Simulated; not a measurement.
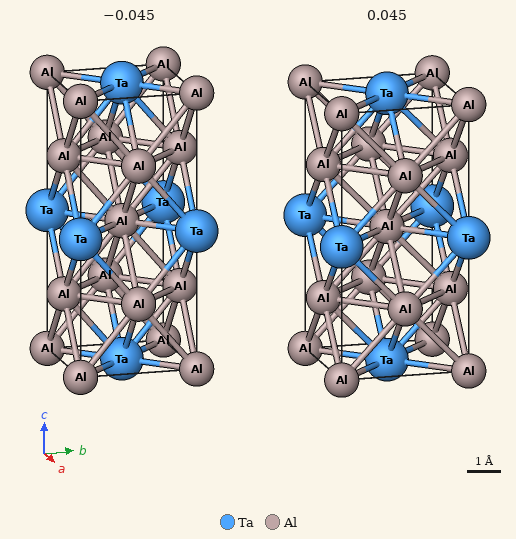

A crystal of TaAl3 (set up in I4/mmm), under biaxial strain in the a–b plane (c relaxed, atoms fixed by symmetry), with energies (extrapolated to zero smearing) counted from the relaxed crystal, which is the row at zero. The picture shows the first and the last member. Style: ball-and-stick. Shown: the cell of the calculation, slightly off an axis.

Computed with an electronic-structure code: DFT r2SCAN, scalar-relativistic, plane waves, PAW. (plane-wave cutoff 500 eV; k-point mesh 10 × 10 × 4; occupations gaussian; smearing width 0.1 eV; no spin polarisation; force threshold 0.008 eV/Å)

```json
{"strain": "−0.045", "energy (meV/atom)": "78.42", "a (Å)": "3.663", "c (Å)": "8.648"}
{"strain": "−0.03", "energy (meV/atom)": "33.10", "a (Å)": "3.721", "c (Å)": "8.602"}
{"strain": "−0.015", "energy (meV/atom)": "?", "a (Å)": "?", "c (Å)": "?"}
{"strain": "0.0", "energy (meV/atom)": "0.00", "a (Å)": "3.836", "c (Å)": "8.504"}
{"strain": "0.015", "energy (meV/atom)": "7.59", "a (Å)": "3.894", "c (Å)": "8.455"}
{"strain": "0.03", "energy (meV/atom)": "28.55", "a (Å)": "3.951", "c (Å)": "8.402"}
{"strain": "0.045", "energy (meV/atom)": "61.08", "a (Å)": "4.009", "c (Å)": "8.346"}
```

> One row is withheld. What does the calculation give there?

A parabola through three neighbouring rows (−0.045, −0.03, 0.0) gives, with Lagrange weights, (−0.3333)(78.42) + (1.0000)(33.10) + (0.3333)(0.00) = 6.96 meV/atom. The calculation gives 7.77 meV/atom (a = 3.778 Å, c = 8.555 Å). The estimate is 0.81 meV/atom too low. From the first member to the last: Al–Al 2.590 → 2.835 Å, Al–Ta 2.590 → 2.835 Å, Al–Ta 2.834 → 2.893 Å.

The whole series:

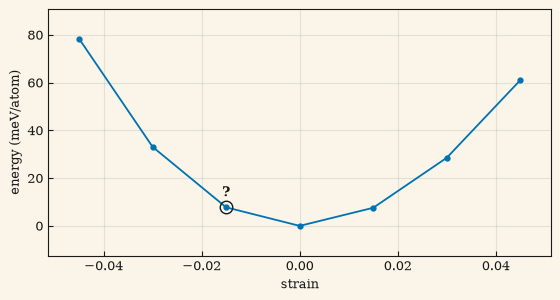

Whether another phase lies lower wasn't checked.

Wall times with 8 atoms in the input, where recorded: r2SCAN single point, 12 s; r2SCAN cell relaxation (6 runs), 51 to 67 s each. They ran on one thread of Intel Xeon 6975P-C (Granite Rapids). Launch command: `dft run input.yaml --threads 1 --pin off --max-ram 2560MiB --backend cpu --events-out ev --progress --plain --runs-dir out`. This isn't a like-for-like benchmark. The hosts were shared, so the times are rough. The program was a development build.
